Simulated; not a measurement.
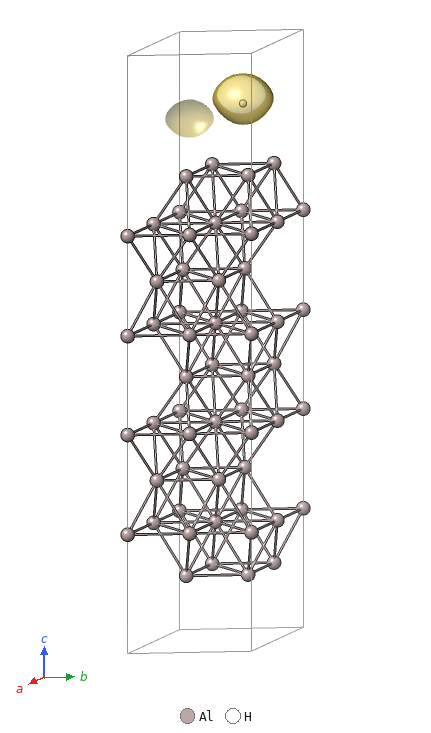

*Al36H (slab). Isosurface of the electron localisation function at 0.85 (yellow), seen at an oblique angle. Core shells and regions of very low density are left out. Sticks mark near contacts.*

Not relaxed (largest force 1.1 eV/Å); computed without spin polarisation; PAW files of the earlier set (soft_1).

Level of theory: DFT PBE+D3(BJ), scalar-relativistic, plane waves, PAW.

Core electrons are frozen (PAW), and the valence fields are smoothed inside the atomic spheres.

```cif
data_structure
_symmetry_space_group_name_H-M 'P 1'
_symmetry_Int_Tables_number 1
_cell_length_a 5.6288
_cell_length_b 5.6288
_cell_length_c 35.9074
_cell_angle_alpha 90.000
_cell_angle_beta 90.000
_cell_angle_gamma 120.000
_cell_volume 985.26
loop_
_atom_site_label
_atom_site_type_symbol
_atom_site_fract_x
_atom_site_fract_y
_atom_site_fract_z
_atom_site_occupancy
Al1 Al 0.16667 0.33333 0.11140 1
Al2 Al 0.16667 0.83333 0.11140 1
Al3 Al 0.66667 0.33333 0.11140 1
Al4 Al 0.66667 0.83333 0.11140 1
Al5 Al 0.00000 0.00000 0.17574 1
Al6 Al 0.00000 0.50000 0.17574 1
Al7 Al 0.50000 0.00000 0.17574 1
Al8 Al 0.50000 0.50000 0.17574 1
Al9 Al 0.33333 0.16667 0.24008 1
Al10 Al 0.33333 0.66667 0.24008 1
Al11 Al 0.83333 0.16667 0.24008 1
Al12 Al 0.83333 0.66667 0.24008 1
Al13 Al 0.00000 0.00000 0.30442 1
Al14 Al 0.00000 0.50000 0.30442 1
Al15 Al 0.50000 0.00000 0.30442 1
Al16 Al 0.50000 0.50000 0.30442 1
Al17 Al 0.16667 0.33333 0.36825 1
Al18 Al 0.16667 0.83333 0.36825 1
Al19 Al 0.66667 0.33333 0.36825 1
Al20 Al 0.66667 0.83333 0.36825 1
Al21 Al 0.00000 0.00000 0.43207 1
Al22 Al 0.00000 0.50000 0.43207 1
Al23 Al 0.50000 0.00000 0.43207 1
Al24 Al 0.50000 0.50000 0.43207 1
Al25 Al 0.33333 0.16667 0.49678 1
Al26 Al 0.33333 0.66667 0.49678 1
Al27 Al 0.83333 0.16667 0.49678 1
Al28 Al 0.83333 0.66667 0.49678 1
Al29 Al 0.00000 0.00000 0.56112 1
Al30 Al 0.00000 0.50000 0.56112 1
Al31 Al 0.50000 0.00000 0.56112 1
Al32 Al 0.50000 0.50000 0.56112 1
Al33 Al 0.16667 0.33333 0.62682 1
Al34 Al 0.16667 0.83333 0.62682 1
Al35 Al 0.66667 0.33333 0.62682 1
Al36 Al 0.66667 0.83333 0.62682 1
H1 H 0.16667 0.58333 0.70480 1
```

Q: Identify the bonds, lone pairs and shells in this picture.

A: The surface consists of one region around a hydrogen nucleus, counted in one cell of 37 atoms. Counts are for one cell; the picture repeats the cell along the surface.

Values along some short contacts:
Al–Al (2.81 Å): the ELF peaks at about 0.65 between the atoms. Al–H (3.13 Å): the ELF climbs to about 1 towards the hydrogen.

Q: Metal or insulator at this level of theory?

A: It is gapless in this calculation (a metal or semimetal).

The PBE+D3(BJ) single point behind this (37 atoms in its input) needed 73 s of wall time on 2 threads of Intel Xeon Platinum 8259CL (Skylake/Cascade Lake), with a peak memory of 1.8 GiB. The command was `dft run input.yaml --threads 2 --pin off --max-ram 6144MiB --backend cpu --events-out ev --progress --plain --runs-dir out`. The host was shared with other jobs. The program was a development build.
